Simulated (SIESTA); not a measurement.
# A series of single points on TiSeS

System: TiSeS (P3m1, 3 atoms in the cell).
Method: Kohn-Sham DFT of a periodic cell, PBEsol, PseudoDojo 0.4 standard, converted to PSML, no spin polarisation (SIESTA 5.4.2).

The 7 runs differ only in the geometry, by an even scaling of the cell at fixed fractional positions. The structure derives from a Materials Project entry.

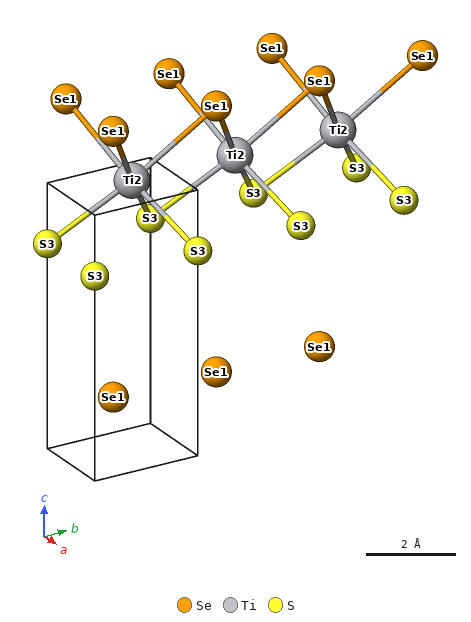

Figure 1. The structure of run 4 (ball-and-stick view of the cell of the calculation, repeated 1 × 3 × 1, seen slightly off an axis; bonded neighbours outside the cell are drawn too; atoms are numbered from 1 in the order of the input).

## Input of run 4
```
SystemName                      TiSeS
SystemLabel                     TiSeS
NumberOfSpecies                 3
NumberOfAtoms                   3
%block ChemicalSpeciesLabel
  1  34 Se
  2  22 Ti
  3  16 S
%endblock ChemicalSpeciesLabel

LatticeConstant                 1.0 Ang
%block LatticeVectors
     3.4882679803     0.0000000000     0.0000000000
    -1.7441339901     3.0209286861     0.0000000000
     0.0000000000     0.0000000000     6.1818937500
%endblock LatticeVectors
AtomicCoordinatesFormat         Fractional
%block AtomicCoordinatesAndAtomicSpecies
     0.6666666667     0.3333333333     0.2432106800  1  Se
     0.3333333333     0.6666666667     0.9859768000  2  Ti
     0.0000000000     0.0000000000     0.7708135100  3  S
%endblock AtomicCoordinatesAndAtomicSpecies

%block kgrid.MonkhorstPack
    9   0   0  0.0
    0   9   0  0.0
    0   0   5  0.0
%endblock kgrid.MonkhorstPack
XC.Functional                   GGA
XC.Authors                      PBEsol
PAO.BasisSize                   DZP
PAO.EnergyShift                 0.003 Ry
Mesh.Cutoff                     800 Ry
OccupationFunction              FD
ElectronicTemperature           0.05 eV
MaxSCFIterations                120
SCF.MustConverge                false
SCF.Mixer.Method                Pulay
SCF.Mixer.Weight                0.25
SCF.Mixer.History               8
SCF.DM.Tolerance                5.0e-05
SCF.H.Tolerance                 1.0e-03 eV
WriteForces                     true
Charge.Mulliken                 end
%block PAO.Basis
  Se 4
  n=4 0 2
    5.129 0.000
  n=4 1 2
    6.708 0.000
  n=3 2 2
    2.662 0.000
  n=4 2 1
    6.708
  Ti 5
  n=3 0 2
    3.151 0.000
  n=4 0 2
    8.703 0.000
  n=3 1 2
    3.568 0.000
  n=4 1 1
    8.703
  n=3 2 2
    6.267 0.000
%endblock PAO.Basis
```

Command:
```bash
siesta < TiSeS.fdf > TiSeS.out 2>&1
```

Lattice vectors (Å) and fractional positions of run 4:
```
   3.488268    0.000000    0.000000
  -1.744134    3.020929    0.000000
   0.000000    0.000000    6.181894
Se  0.666667  0.333333  0.243211
Ti  0.333333  0.666667  0.985977
S   0.000000  0.000000  0.770814
```

Run 3 differs from it as follows:
```diff
-     3.4882679803     0.0000000000     0.0000000000
-    -1.7441339901     3.0209286861     0.0000000000
-     0.0000000000     0.0000000000     6.1818937500
+     3.4648560804     0.0000000000     0.0000000000
+    -1.7324280401     3.0006533860     0.0000000000
+     0.0000000000     0.0000000000     6.1404032801
```

## Results, with one run withheld

```csv
run,volume per atom (Å³),"free energy per atom, from the lowest run given (meV)",pressure (GPa)
1,20.412,10.99,4.50
2,20.846,1.84,2.30
3,21.280,?,?
4,21.715,0.00,−1.49
5,22.149,6.25,−3.08
6,22.583,16.61,−4.53
7,23.017,30.70,−5.85
```

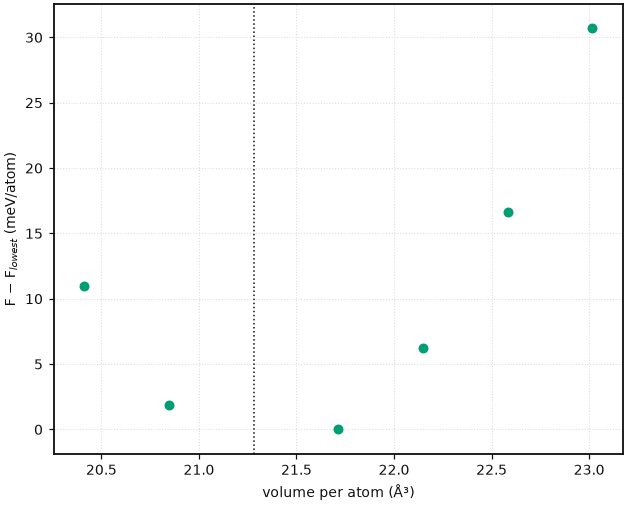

Figure 2. Free energy per atom of the runs given; the dotted line marks run 3.

Estimate the energy of run 3 from the others.

A cubic polynomial in V^(−2/3) (the Birch–Murnaghan form), fitted to the 6 runs given, misses them by at most 0.01 meV per atom. With x = V^(−2/3) − 0.12832 Å⁻², it reads F = 0.39607 − 2602.9 x + 8.0536e+05 x² + 6.7851e+05 x³ (meV per atom). At run 3 it gives −1.64 meV per atom, and the run itself gives −1.66. The slope of the fit gives a pressure −dF/dV of 0.31 GPa there, and the run prints 0.31 GPa. The fit has its minimum at 21.351 Å³ per atom, where V d²F/dV² gives 91.1 GPa. Cell shape and fractional positions are held, so this is the stiffness under even scaling; the relaxed bulk modulus wasn't computed and can be far lower in a crystal of layers, chains or molecules like this one.

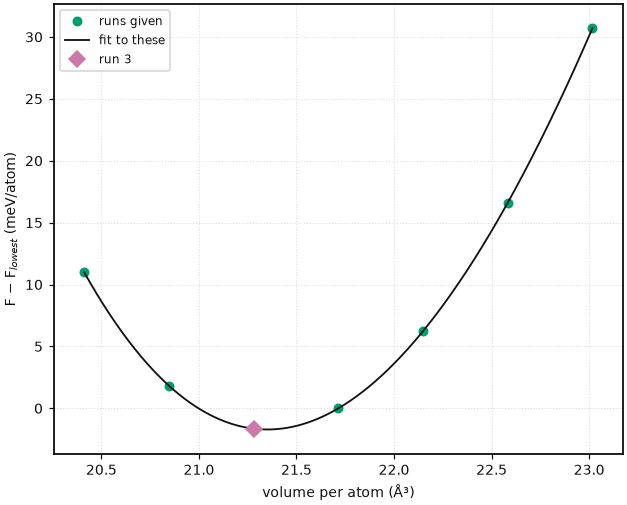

Figure 3. The fit and the withheld run.

## Some lines of the output (run 3)
```
[...]
outcell: Cell volume (Ang**3)        :     63.8407
stepf: Fermi-Dirac step function
siesta: Etot    =     -5208.342305
siesta: FreeEng =     -5208.342551
        iscf     Eharris(eV)        E_KS(eV)     FreeEng(eV)     dDmax    Ef(eV) dHmax(eV)
siesta: E_KS(eV) =            -5211.7276
siesta: E_KS - E_eggbox =     -5211.7276
siesta: Etot    =     -5211.727582
siesta: FreeEng =     -5211.732293
siesta:         Fermi =      -5.729675
siesta: Cell volume =         63.840742 Ang**3
    Orbital volume contribution        =           2.764400 eV
```

Notes: Points of doubt noted for this run: mulliken charges of long orbitals. With a small basis of atomic orbitals these values can differ much from converged plane-wave results.

Timing: 7 timed runs behind this (PBEsol single point; inputs of 3 atoms) took 50 to 60 s of wall time each (median 57 s), on one thread of Intel Xeon 6975P-C (Granite Rapids). The hosts were shared, so the times are rough.
